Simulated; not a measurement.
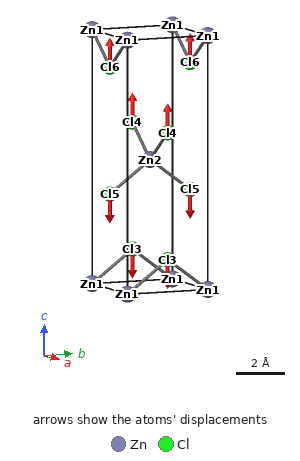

Phonons of solid ZnCl$_{2}$, space group P4₂/nmc (No. 137), at the zone centre. The optical levels lie at 34 (×2), 48, 77 (×2), 85 (×2), 234, 245, 253 (×2), 259 (×2), 277, 307 cm⁻¹. One mode is drawn. The red arrows give the relative displacements of the atoms. The picture is a ball-and-stick view of the cell of the calculation, seen slightly off an axis.

These are results of an electronic-structure code, DFT PBE+D3(BJ), scalar-relativistic, plane waves, PAW, not measurements. Settings: plane-wave cutoff 420 eV; k-point mesh 6 × 6 × 2; occupations gaussian; smearing width 0.05 eV; no spin polarisation.

Frequencies are those without the non-analytic (LO–TO) term.

**To which level does it belong?**

The level at 234 cm⁻¹. This is the B₂u mode, optical level 5 of 10, counted from below, silent by symmetry (neither infrared- nor Raman-active). The Zn atoms stay at rest; all motion is along c; atoms of one kind move against one another, with no net shift of their sublattice.

Timing: the PBE+D3(BJ) phonon run behind this took 27 s on 2 threads of Arm Neoverse V1, with a peak memory of 0.47 GiB. The command was `dft run input.yaml --threads 2 --pin off --max-ram 5120MiB --backend cpu --events-out ev --progress --plain --runs-dir out`. The host was shared, and the program was a development build.
